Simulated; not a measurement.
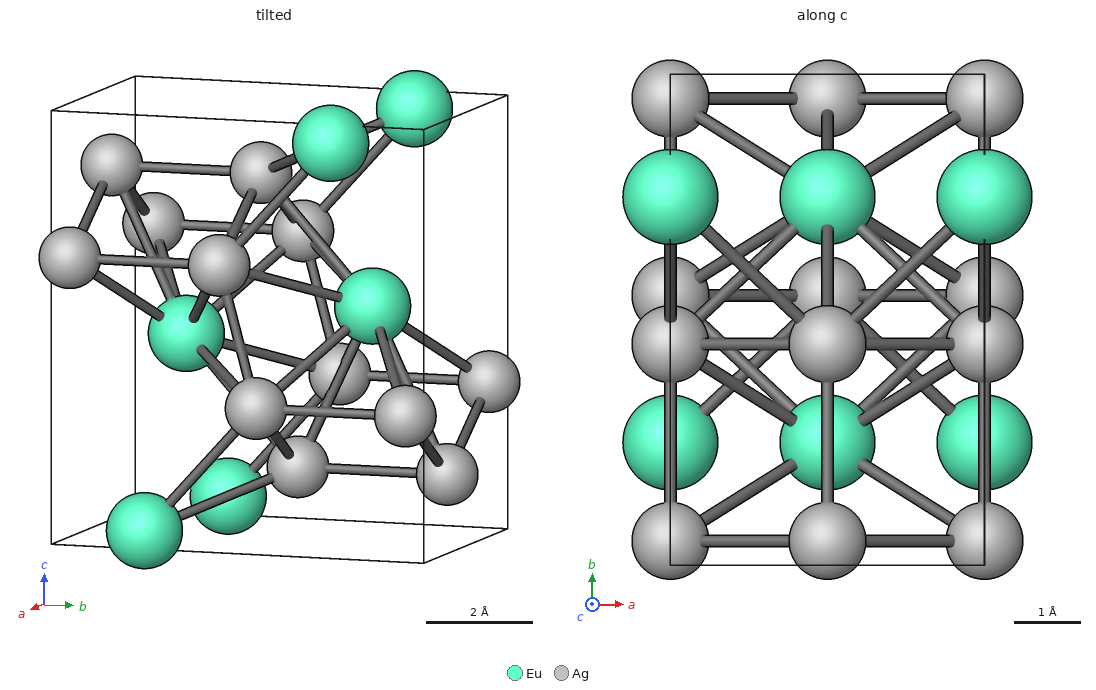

An orthographic ball-and-stick view of the structure, slightly off an axis and along the c axis. The edges of the conventional unit cell are marked.

**What is the chemical formula?**

EuAg2. The cell holds 4 Eu, 8 Ag, counting shared atoms by their share.

**Give the crystal system and centring.**

Body-centred orthorhombic.

**Which of the 230 space groups is it?**

Imma (No. 74), with Eu on 4e and Ag on 8h.

**What is the topology of the bonding, in broad terms?**

The bonds build a three-dimensional framework.

The structure was taken from a structure based on an entry of the Crystallography Open Database, with elements exchanged, so it need not be a known form of the compound. Relaxation method: DFT PBE, scalar-relativistic, plane waves, PAW.

Time and hardware: the PBE cell relaxation behind this (6 atoms in its input) needed 2.5 min on 8 threads of Arm Neoverse V1, with a peak memory of 1.8 GiB. The host was shared, so the time is rough. The program was a development build.
